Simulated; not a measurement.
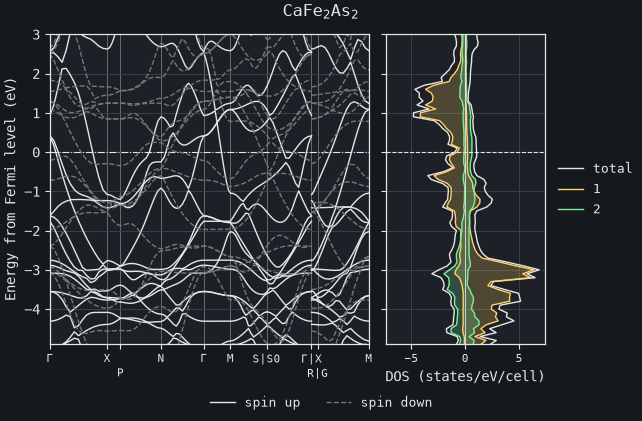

Band structure and density of states. Energies are counted from the Fermi level. The partial curves are projected on Löwdin-orthogonalised atomic shells. Spin-down states are drawn negative.

The material is CaFe2As2, space group I4/mmm, 5 atoms in the cell.

DFT r2SCAN, scalar-relativistic, plane waves, PAW, spin-polarised, 10×10×10 k mesh, 500 eV cutoff, Gaussian smearing of 0.1 eV.

> The numbered curves are projections. Which is which? The candidates: As 4p, Fe 3d.

1 is Fe 3d; 2 is As 4p.

> Does this material conduct, going by its bands?

A metal: bands cross the Fermi level along this path.

The run may have settled in a state above the lowest, so this need not be the ground state.

Cost: a run of the calculation behind this (5 atoms in its input, 3 SCF iterations) took 3.9 min (wall time) on 2 threads of Arm Neoverse V2, with a peak memory of 2.5 GiB. The host was shared with other jobs. The program was a development build.
